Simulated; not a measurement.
# TaTiC₂: single-point calculation

- system: TaTiC₂ (4 atoms in the cell)
- method: DFT PBEsol, scalar-relativistic, plane waves, PAW, no spin polarisation

The structure derives from a Materials Project entry. It belongs to a series of runs on one base structure; here: a random strain and shift of atoms within the space group. Figures and captions count atoms from 1; the log counts them from 0 in places.

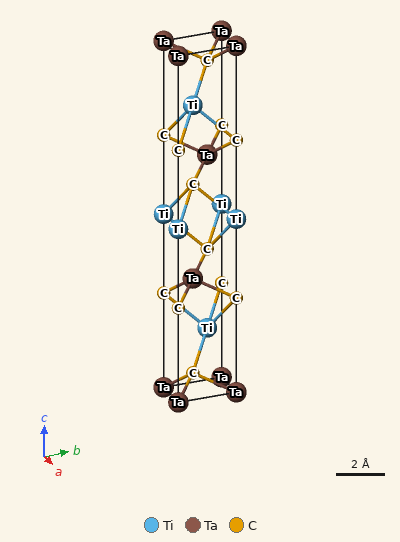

*The structure as given in the input (ball-and-stick view of the cell 3 times as large as that of the calculation, set on its symmetry axes, seen slightly off an axis).*

## The input
```yaml
crystal:
  lattice:
    - [1.6207170839, 0.9357214447, 4.9670977419]
    - [-1.6207170839, 0.9357214447, 4.9670977419]
    - [0.0, -1.8714428894, 4.9670977419]
  atoms:
    - { symbol: Ti, position: [0.5, 0.5, 0.5] }
    - { symbol: Ta, position: [0.0, 0.0, 0.0] }
    - { symbol: C, position: [0.7278010123, 0.7278010123, 0.7278010123] }
    - { symbol: C, position: [0.2721989877, 0.2721989877, 0.2721989877] }
basis:
  ecutwfc: 420
kpoints:
  mp_grid: { grid: [15, 15, 15] }
hamiltonian:
  xc: pbesol
scf:
  occupations: { method: gaussian, width: 0.1 }
output:
  forces: true
  stress: true
  eigenvalues: true
```

Machine: 1 thread of an Arm (aarch64) CPU, shared host.

Launch command:
```bash
dft run input.yaml --threads 1 --pin off --max-ram 1331MiB --backend cpu --events-out ev --progress --plain --runs-dir out
```

## Log
```
basis.fft_grid_basis auto: the FFT boxes are laid along the combinations [[1, 0, -1], [0, 1, -1], [0, 0, 1]] of the cell's own vectors, 3.241, 3.241 and 5.308 Å long. The dense box has 24×24×36 points. Along the cell's own vectors, as sized, it would have 36×36×36, 2.25 times as many. Of the 12 symmetry operations that the crystal satisfies within crystal.symmetry.tolerance (time reversal apart; of a slab, those that keep its plane) the dense box along the cell's own vectors carries 12, and the one as laid loses 8 of those. basis.fft_grid_basis: typed keeps the cell's own vectors: state it where this run's energies or levels are differenced outside the engine with another run's, or held beside a run that keeps those vectors.
Engine: dft, aarch64-unknown-linux-gnu
Pseudopotentials: kind: paw
Pseudopotential: Ti, paw, valence charge 12, recommended cutoff 420 eV (normal), Ti.paw
Pseudopotential: Ta, paw, valence charge 13, recommended cutoff 420 eV (normal), Ta.paw
Pseudopotential: C, paw, valence charge 4, recommended cutoff 420 eV (normal), C.paw
Functional definition: PBEsol
  exchange = pbesol_x
  correlation = pbesol_c
Crystal: 4 atoms, lattice volume = 45.197 Å³
Basis set: ecut = 420 eV, 887 PW (Γ), FFT grids on a1−a3, a2−a3, a3, exchange–correlation on 48×48×72 points (8 copies of the dense FFT grid, shifted against one another)
Bands: 21, of which v1, the nominal top of the filled ones, is band 17 counted from 1 (16 counted from 0)
Symmetry: 12 space group operations
Space group: R-3m (ITA 166), of the structure as read, at distance tolerance 3.6e-5 Å
k-points: 344 of 3375
Non-local potential: Ti, projectors of the file, l = 0: 3, l = 1: 2, l = 2: 3, l = 3: 1
Non-local potential: Ta, projectors of the file, l = 0: 3, l = 1: 2, l = 2: 2, l = 3: 1
Non-local potential: C, projectors of the file, l = 0: 2, l = 1: 2, l = 2: 1
PAW form: soft (Blöchl's): semilocal exchange-correlation on the pseudo side does not see the compensation charge
PAW frozen core: Ti, regenerated for the run's functional, and the local potential with it (the file was generated under x = pbe(κ = 0.804, μ = 0.2195149727645171), c = pbe(β = 0.06672455060314922))
PAW frozen core: Ta, regenerated for the run's functional, and the local potential with it (the file was generated under x = pbe(κ = 0.804, μ = 0.2195149727645171), c = pbe(β = 0.06672455060314922))
PAW frozen core: C, regenerated for the run's functional, and the local potential with it (the file was generated under x = pbe(κ = 0.804, μ = 0.2195149727645171), c = pbe(β = 0.06672455060314922))
PAW one-centre angular grid: Ti, 590 points (default); XC on 64 Gauss nodes
PAW one-centre angular grid: Ta, 590 points (default); XC on 64 Gauss nodes
PAW one-centre angular grid: C, 110 points (default); XC on 64 Gauss nodes
Initial density: superposition of atomic densities (neutral atoms: chi_scale 0, normalization atom), corrected by the library's trained network
Initial wavefunctions: pseudopotential atomic-orbital guess
Functional: x = pbesol(κ = 0.804, μ = 0.12345679012345678), c = pbesol(β = 0.046)
SCF iter   1: F=—  HF=-12774.564354 eV  |F-HF|=—  |Δ(HF+E_count)|=         —  Δρ=1.17e-2  dr2=7.51e-2  ethr=1.77e-3  ⟨swp⟩=4.7  Hψ=32081  notcnv=0
preconditioner: auto → Kerker (q_TF=auto, 2.589 Å⁻¹)  [metal: Δε(μ)=0.007 eV  Ē_g=7.052 eV  σ=0.100 eV  W_gap=0.04  n_scr=16 (ndim 8)  ℏωp=22.8 eV  f_vac=0.000  D(μ)=1.60/eV (n_scr^D=16)]
SCF iter   2: F=—  HF=-12774.549227 eV  |F-HF|=—  |Δ(HF+E_count)|=   1.51e-2  Δρ=4.82e-3  dr2=1.34e-2  ethr=2.27e-4  ⟨swp⟩=2.0  Hψ=11313  notcnv=0  defer=14
SCF iter   3: F=—  HF=-12774.545948 eV  |F-HF|=—  |Δ(HF+E_count)|=   3.28e-3  Δρ=9.90e-4  dr2=6.56e-4  ethr=4.07e-5  ⟨swp⟩=2.0  Hψ=9610  notcnv=0  defer=14
SCF iter   4: F=—  HF=-12774.545809 eV  |F-HF|=—  |Δ(HF+E_count)|=   1.39e-4  Δρ=2.31e-4  dr2=3.16e-5  ethr=1.99e-6  ⟨swp⟩=2.0  Hψ=9447  notcnv=0  defer=14
SCF iter   5: F=—  HF=-12774.545787 eV  |F-HF|=—  |Δ(HF+E_count)|=   2.22e-5  Δρ=4.84e-5  dr2=1.22e-6  ethr=9.59e-8  ⟨swp⟩=2.0  Hψ=9951  notcnv=0  defer=17
SCF iter   6: F=-12774.545787 eV  HF=-12774.545787 eV  |F-HF|=1.25e-8  |Δ(HF+E_count)|=   2.75e-7  Δρ=7.63e-6  dr2=2.83e-8  ethr=3.03e-10  ⟨swp⟩=6.4  Hψ=31544  notcnv=0
SCF 1 converged in 6 iterations: F = -12774.545787 eV  dr2 = 2.83e-8
  greatest PAW one-centre occupation: 1.000 electrons in one spin orbital (limit 2), on the Ta atom at site 1 (counted from 0), in its partial waves of l = 0
SCF converged after 6 iterations
Free energy (F): -12774.545787 eV
Harris-Foulkes:  -12774.545787 eV  (|F-HF|=1.25e-8)
Internal energy: -12774.537800 eV  (E = F + TS)
E sigma→0 (E₀):  -12774.541793 eV
Entropy (-TS):   -0.007987 eV (-1.997 meV/atom)
Fermi energy:    16.107385 eV
--- Per-component energies (eV) ---
  E_band       = -216.159775
  E_kinetic    = 817.026734
  E_local      = -1478.980594  (includes V_loc(G=0)·N_el)
  E_nonlocal   = 81.067786
  E_hartree    = 554.875057
  E_xc         = -411.366962
  E_vxc        = -446.893630  (∫ρ·V_xc dr)
  E_paw        = -9485.054558  (= ΣΔE_a)
  E_vpaw       = -298.132893  (= ΣTr[D̂ρ^β])
  E_aug_tail   = 0.000264  (compensation charges beyond the density's cutoff)
  E_ewald      = -2852.500758
  E_core_change = 0.395232  (= ΣΔE_core)
  E_smearing   = -0.007987  (= −TS)
  E_closure    = -0.000000  (closes the sum)
  Σ components = -12774.545787   (vs F -12774.545787, Δ=0.00e0)
--- Forces (eV/Å), atoms counted from 1 ---
  atom   1  Ti    -0.00000000     0.00000000    -0.00000000
  atom   2  Ta     0.00000000     0.00000000    -0.00000000
  atom   3  C      0.00000000    -0.00000000     6.63197610
  atom   4  C     -0.00000000     0.00000000    -6.63197610
  max |Σ_I F_I| component: 8.88e-16 eV/Å
--- Stress (GPa, compression-positive) ---
        1.832688       0.000000       0.000000
        0.000000       1.832688      -0.000000
        0.000000      -0.000000       6.453647
  P = ⅓ Tr σ = 3.3730 GPa (33.730 kbar)
--- Band table (eV; the first three rows and the last of 344) ---
  k-point 0: bands = ["-51.6718", "-41.1021", "-18.4218", "-18.2456", "-18.2456", "-17.4460", "-17.2976", "-17.2976", "2.1162", "7.2868", "9.2579", "10.5368", "10.5368", "15.6653", "15.6653", "16.1337", "16.2340", "16.7840", "16.7840", "17.1313", "17.1313"]
  k-point 1: bands = ["-51.6707", "-41.1012", "-18.4156", "-18.2692", "-18.2509", "-17.4479", "-17.3060", "-17.2996", "2.2276", "7.1384", "9.3613", "10.6153", "10.6177", "15.2523", "15.3963", "15.8805", "16.1282", "16.7763", "16.7987", "17.4431", "17.7524"]
  k-point 2: bands = ["-51.6677", "-41.0986", "-18.3980", "-18.3352", "-18.2658", "-17.4531", "-17.3295", "-17.3053", "2.5495", "6.7875", "9.6272", "10.8003", "10.8405", "14.3744", "14.8971", "15.3368", "16.1526", "16.9360", "17.0613", "17.8793", "18.4139"]
  k-point 343: bands = ["-51.6707", "-41.1014", "-18.3463", "-18.2699", "-18.2499", "-17.5278", "-17.3061", "-17.3010", "2.6212", "5.9445", "10.6060", "10.8384", "11.6396", "13.8777", "14.5515", "14.7252", "16.0660", "16.7783", "16.7927", "17.3924", "17.5946"]
```

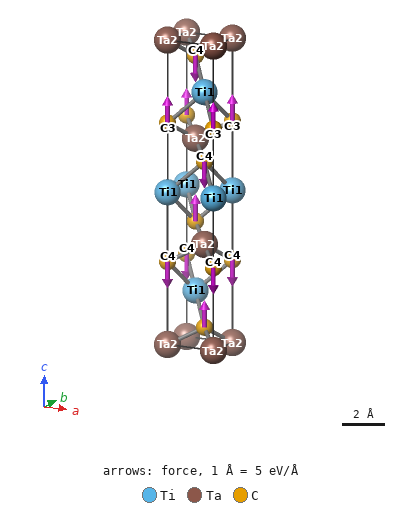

*Forces on the atoms as pink arrows (ball-and-stick view of the cell 3 times as large as that of the calculation, set on its symmetry axes, seen slightly off an axis; atoms are numbered from 1 in the order of the input).*

The largest act on C3, C4 (6.63 eV/Å). The geometry is not a stationary point of this energy.

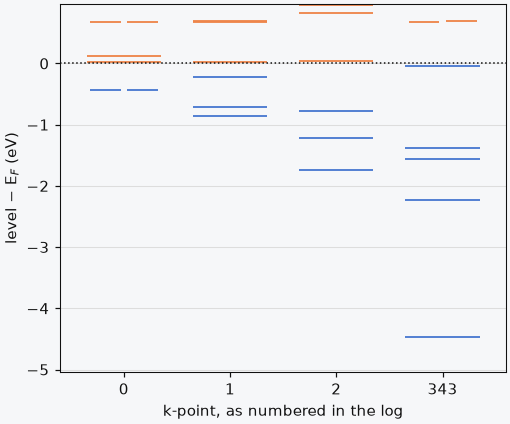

*Kohn–Sham levels near the Fermi level (dotted) at the few k-points that the log prints; levels within 0.02 eV of each other stand side by side.*

The system is metallic on the full mesh.

## Results in brief

- outcome: converged
- space group (tolerance 0.01 Å): R-3m (166)
- electrons treated: 33
- free energy: −12774.5458 eV
- Fermi energy: 16.107 eV
- gap on the k-point mesh: none (metallic)
- pressure: 3.37 GPa
- largest force (length of the vector): 6.632 eV/Å
- wall time: 13 s
- peak memory: 0.54 GiB

Spin–orbit coupling is left out, which matters for Ta.
